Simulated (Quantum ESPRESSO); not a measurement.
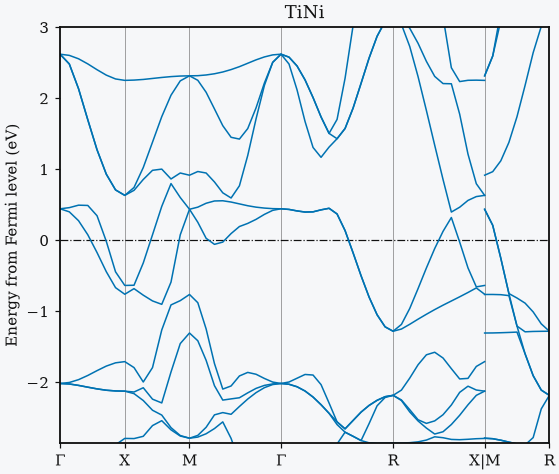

Band structure. Energies are counted from the Fermi level.

Q: What lattice type does the k path imply?

A: A simple cubic lattice: the path Γ–X–M–Γ–R–X|M–R runs through the special points of its Brillouin zone.

Structure: CsCl-type TiNi, space group Pm-3m, 2 atoms in the cell; cubic a = 2.988 Å.

Computed with Quantum ESPRESSO 7.5: PBEsol, GBRV 1.5 PBEsol, collinear spin, ferromagnetic start that ends with little or no moment, no spin-orbit coupling, 9×9×9 k mesh, 612 eV cutoff, Fermi-Dirac smearing of 0.05 eV.

Q: Is there a gap at the Fermi level?

A: A metal: 2 bands cross the Fermi level along this path.

Q: Which levels at Γ lie nearest to the Fermi level?

A: At Γ the nearest levels lie 2.02 eV below and 0.44 eV above the Fermi level.

The cell is at −3 GPa in this functional. The cell comes from a database of computed structures, and whether it is the stable form of this composition wasn't checked. Bands are joined in order of energy, so crossings between the computed points show as kinks or gaps.

Run time: the PBEsol band structure behind this (2 atoms in its input) needed 34 s of wall time on 2 MPI ranks of Arm Neoverse V2. The host was shared, so the time is rough.
